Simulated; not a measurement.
Structure data:

```cif
data_structure
_symmetry_space_group_name_H-M 'P 1'
_symmetry_Int_Tables_number 1
_cell_length_a 2.7454
_cell_length_b 2.7454
_cell_length_c 2.7454
_cell_angle_alpha 90.000
_cell_angle_beta 90.000
_cell_angle_gamma 90.000
_cell_volume 20.69
loop_
_atom_site_label
_atom_site_type_symbol
_atom_site_fract_x
_atom_site_fract_y
_atom_site_fract_z
_atom_site_occupancy
Ta1 Ta 0.50000 0.50000 0.50000 1
N1 N 0.00000 0.00000 0.00000 1
```

> What does this file describe?

Chemical formula TaN. The structure has Pm-3m (No. 221) symmetry and a primitive cubic lattice. In terms of structure types, this is caesium chloride (CsCl, B2) type. Counting shared atoms by their share gives 1 Ta, 1 N, or 2 atoms. The Ta atoms are each bonded to eight N and six Ta (2.38 Å to N, 2.75 Å to Ta). Each N has eight Ta in a cubic arrangement at 2.38 Å. The bonds build a three-dimensional framework.

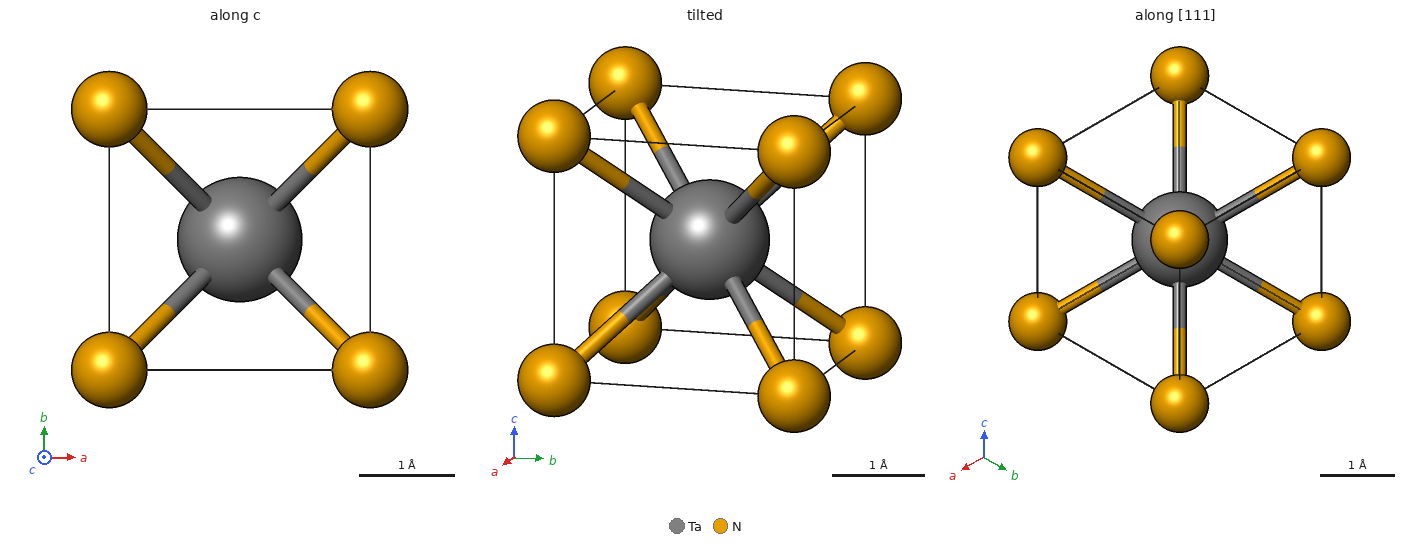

Structure drawing (ball-and-stick), viewed along the c axis, slightly off an axis and along [111]. The conventional unit cell is drawn as a box. Colours: tantalum grey, nitrogen orange.

The initial geometry was a structure as deposited in the Crystallography Open Database. The cell was then strained or its atoms displaced on purpose. An electronic-structure calculation with the program was run on it.

Time and hardware: a run of the PBE single point behind this (2 atoms in its input) took 3.7 s of wall time on one thread of Intel Xeon Platinum 8488C (Sapphire Rapids), with a peak memory of 0.39 GiB. Launch command: `dft run input.yaml --threads 1 --pin off --max-ram 2560MiB --backend cpu --events-out ev --progress --plain --runs-dir out`. The host was shared with other jobs. The program was a development build.
